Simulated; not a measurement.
**Two runs on MoSi2**

System: MoSi2 (I4/mmm, 3 atoms in the cell).
Method of run 1: DFT PBE, scalar-relativistic, plane waves, PAW, no spin polarisation.

The structure was made by swapping elements on the sites of another compound; it need not be a known phase. Text and figures count atoms from 1; the logs count them from 0 in places.

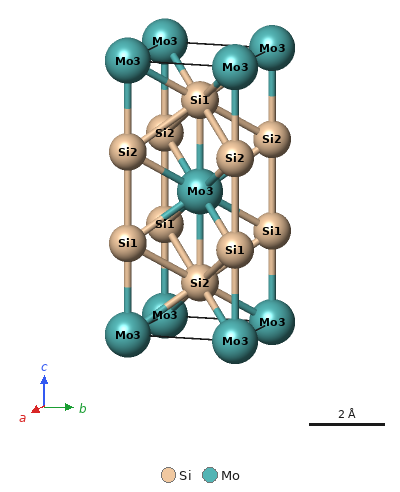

The structure (ball-and-stick view of the cell 2 times as large as that of the calculation, set on its symmetry axes, seen slightly off an axis; atoms are numbered from 1 in the order of the input).

### The input, run 1
```yaml
crystal:
  lattice:
    - [-1.528704826, 1.528704826, 3.75037174]
    - [1.528704826, -1.528704826, 3.75037174]
    - [1.528704826, 1.528704826, -3.75037174]
  atoms:
    - { symbol: Si, position: [0.333, 0.333, 0.0] }
    - { symbol: Si, position: [0.667, 0.667, 0.0] }
    - { symbol: Mo, position: [0.0, 0.0, 0.0] }
basis:
  ecutwfc: 420
kpoints:
  mp_grid: { grid: [20, 20, 20] }
hamiltonian:
  xc: pbe
scf:
  occupations: { method: gaussian, width: 0.1 }
output:
  forces: true
  stress: true
  eigenvalues: true
```

Launched with:
```bash
dft run input.yaml --threads 1 --pin off --max-ram 1331MiB --backend cpu --events-out ev --progress --plain --runs-dir out
```

Hardware: 1 thread of an x86-64 CPU, shared host.

### Output, shortened to warnings, some set-up lines, iterations and results (run 1)
```
Basis set: ecut = 420 eV, 681 PW (Γ), FFT grids on a1+a3, a2+a3, a3, exchange–correlation on 48×48×60 points (8 copies of the dense FFT grid, shifted against one another)
Symmetry: 16 space group operations
k-points: 641 of 8000
Initial density: superposition of atomic densities (neutral atoms: chi_scale 0, normalization atom), corrected by the library's trained network
[...]
SCF iter   1: F=—  HF=-6228.465459 eV  |F-HF|=—  |Δ(HF+E_count)|=         —  Δρ=5.61e-3  dr2=9.70e-3  ethr=1.77e-3  ⟨swp⟩=5.1  Hψ=55082  notcnv=0
SCF iter   2: F=—  HF=-6228.463609 eV  |F-HF|=—  |Δ(HF+E_count)|=   1.85e-3  Δρ=3.25e-3  dr2=3.69e-3  ethr=4.41e-5  ⟨swp⟩=1.0  Hψ=14752  notcnv=0
SCF iter   3: F=—  HF=-6228.462535 eV  |F-HF|=—  |Δ(HF+E_count)|=   1.07e-3  Δρ=3.45e-4  dr2=2.93e-5  ethr=1.68e-5  ⟨swp⟩=2.3  Hψ=14504  notcnv=0
SCF iter   4: F=—  HF=-6228.462534 eV  |F-HF|=—  |Δ(HF+E_count)|=   1.10e-6  Δρ=1.03e-4  dr2=6.48e-6  ethr=1.33e-7  ⟨swp⟩=2.2  Hψ=14535  notcnv=0
SCF iter   5: F=—  HF=-6228.462533 eV  |F-HF|=—  |Δ(HF+E_count)|=   1.21e-6  Δρ=2.97e-5  dr2=1.59e-7  ethr=2.95e-8  ⟨swp⟩=2.4  Hψ=13666  notcnv=0
SCF iter   6: F=-6228.462533 eV  HF=-6228.462533 eV  |F-HF|=2.76e-10  |Δ(HF+E_count)|=  4.16e-10  Δρ=5.73e-6  dr2=6.52e-9  ethr=4.55e-10  ⟨swp⟩=4.8  Hψ=38101  notcnv=0
SCF 1 converged in 6 iterations: F = -6228.462533 eV  dr2 = 6.52e-9
SCF converged after 6 iterations
Free energy (F): -6228.462533 eV
Harris-Foulkes:  -6228.462533 eV  (|F-HF|=2.76e-10)
Internal energy: -6228.461519 eV  (E = F + TS)
E sigma→0 (E₀):  -6228.462026 eV
Entropy (-TS):   -0.001014 eV (-0.338 meV/atom)
Fermi energy:    18.674609 eV
--- Per-component energies (eV) ---
  E_band       = 7.281845
  E_kinetic    = 545.846625
  E_local      = -1051.928807  (includes V_loc(G=0)·N_el)
  E_nonlocal   = 195.475181
  E_hartree    = 402.088558
  E_xc         = -303.763217
  E_vxc        = -335.826435  (∫ρ·V_xc dr)
  E_paw        = -4228.130057  (= ΣΔE_a)
  E_vpaw       = -150.462636  (= ΣTr[D̂ρ^β])
  E_aug_tail   = 0.000037  (compensation charges beyond the density's cutoff)
  E_ewald      = -1788.049837
  E_smearing   = -0.001014  (= −TS)
  E_closure    = -0.000000  (closes the sum)
  Σ components = -6228.462533   (vs F -6228.462533, Δ=0.00e0)
--- Forces (eV/Å), atoms counted from 1 ---
  atom   1  Si    -0.00000000    -0.00000000     0.04842684
  atom   2  Si     0.00000000     0.00000000    -0.04842684
  atom   3  Mo    -0.00000000     0.00000000     0.00000000
  max |Σ_I F_I| component: 1.39e-17 eV/Å
--- Stress (GPa, compression-positive) ---
       41.198593       0.000000       0.000000
        0.000000      41.198593      -0.000000
        0.000000       0.000000      46.119400
  P = ⅓ Tr σ = 42.8389 GPa (428.389 kbar)
```

The input of run 2 differs as follows (lines with − go, lines with + come):
```diff
-  mp_grid: { grid: [20, 20, 20] }
+  mp_grid: { grid: [8, 8, 8] }
```

What does this change do to the results?

The free energy of run 2 is 0.7 meV per atom lower, which measures how much it depends on this numerical setting. The largest force goes from 0.048 to 0.088 eV/Å. The number of SCF iterations is the same. The irreducible k-points go from 641 to 59.

### Output, shortened to warnings, some set-up lines, iterations and results (run 2)
```
Basis set: ecut = 420 eV, 681 PW (Γ), FFT grids on a1+a3, a2+a3, a3, exchange–correlation on 48×48×60 points (8 copies of the dense FFT grid, shifted against one another)
Symmetry: 16 space group operations
k-points: 59 of 512
Initial density: superposition of atomic densities (neutral atoms: chi_scale 0, normalization atom), corrected by the library's trained network
[...]
SCF iter   1: F=—  HF=-6228.467214 eV  |F-HF|=—  |Δ(HF+E_count)|=         —  Δρ=5.50e-3  dr2=8.21e-3  ethr=1.77e-3  ⟨swp⟩=5.0  Hψ=5053  notcnv=0
SCF iter   2: F=—  HF=-6228.464737 eV  |F-HF|=—  |Δ(HF+E_count)|=   2.48e-3  Δρ=2.40e-3  dr2=6.24e-4  ethr=3.73e-5  ⟨swp⟩=2.3  Hψ=1838  notcnv=0
SCF iter   3: F=—  HF=-6228.464733 eV  |F-HF|=—  |Δ(HF+E_count)|=   3.31e-6  Δρ=8.84e-4  dr2=7.59e-5  ethr=2.83e-6  ⟨swp⟩=1.0  Hψ=881  notcnv=0
SCF iter   4: F=—  HF=-6228.464746 eV  |F-HF|=—  |Δ(HF+E_count)|=   1.25e-5  Δρ=6.00e-5  dr2=4.17e-7  ethr=3.45e-7  ⟨swp⟩=1.1  Hψ=918  notcnv=0
SCF iter   5: F=-6228.464746 eV  HF=-6228.464746 eV  |F-HF|=1.02e-9  |Δ(HF+E_count)|=   2.16e-7  Δρ=6.87e-6  dr2=5.92e-9  ethr=1.90e-9  ⟨swp⟩=2.1  Hψ=1314  notcnv=0
SCF iter   6: F=-6228.464746 eV  HF=-6228.464746 eV  |F-HF|=1.00e-11  |Δ(HF+E_count)|=   2.27e-9  Δρ=1.43e-6  dr2=2.34e-10  ethr=2.69e-11  ⟨swp⟩=1.6  Hψ=2737  notcnv=0
SCF 1 converged in 6 iterations: F = -6228.464746 eV  dr2 = 2.34e-10
SCF converged after 6 iterations
Free energy (F): -6228.464746 eV
Harris-Foulkes:  -6228.464746 eV  (|F-HF|=1.00e-11)
Internal energy: -6228.464038 eV  (E = F + TS)
E sigma→0 (E₀):  -6228.464392 eV
Entropy (-TS):   -0.000709 eV (-0.236 meV/atom)
Fermi energy:    18.646167 eV
--- Per-component energies (eV) ---
  E_band       = 7.343384
  E_kinetic    = 545.865291
  E_local      = -1052.014218  (includes V_loc(G=0)·N_el)
  E_nonlocal   = 195.477493
  E_hartree    = 402.156601
  E_xc         = -303.766204
  E_vxc        = -335.830443  (∫ρ·V_xc dr)
  E_paw        = -4228.133200  (= ΣΔE_a)
  E_vpaw       = -150.467603  (= ΣTr[D̂ρ^β])
  E_aug_tail   = 0.000037  (compensation charges beyond the density's cutoff)
  E_ewald      = -1788.049837
  E_smearing   = -0.000709  (= −TS)
  E_closure    = 0.000000  (closes the sum)
  Σ components = -6228.464746   (vs F -6228.464746, Δ=0.00e0)
--- Forces (eV/Å), atoms counted from 1 ---
  atom   1  Si     0.00000000    -0.00000000     0.08803753
  atom   2  Si     0.00000000     0.00000000    -0.08803753
  atom   3  Mo    -0.00000000     0.00000000     0.00000000
  max |Σ_I F_I| component: 1.39e-17 eV/Å
--- Stress (GPa, compression-positive) ---
       41.342998       0.000000      -0.000000
        0.000000      41.342998       0.000000
        0.000000       0.000000      45.805370
  P = ⅓ Tr σ = 42.8305 GPa (428.305 kbar)
```

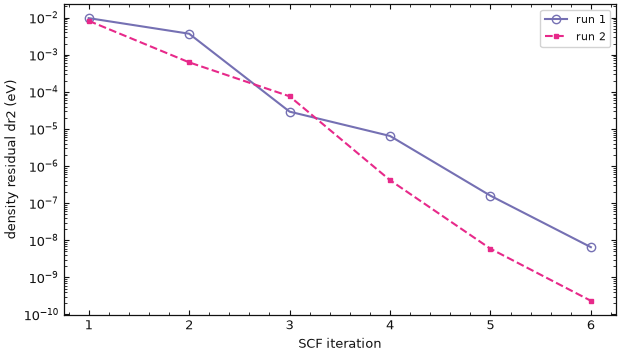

Convergence of the two runs: density residual dr2 against the SCF iteration. Run 1 takes 6 iterations in all, and run 2 takes 6.

### The two runs side by side

| quantity | run 1 | run 2 |
| --- | --- | --- |
| outcome | converged | converged |
| free energy per atom (eV) | −2076.1542 | −2076.1549 |
| gap on the mesh (eV) | 0.00 | 0.00 |
| pressure (GPa) | 42.84 | 42.83 |
| largest force (eV/Å) | 0.048 | 0.088 |
| SCF iterations | 6 | 6 |
| irreducible k-points | 641 | 59 |
| plane waves at Γ | 681 | 681 |
| wall time (shared host) | 36 s | 3.6 s |

For both runs: The cell is under a pressure of 43 GPa at this level, so it is not at its equilibrium volume.
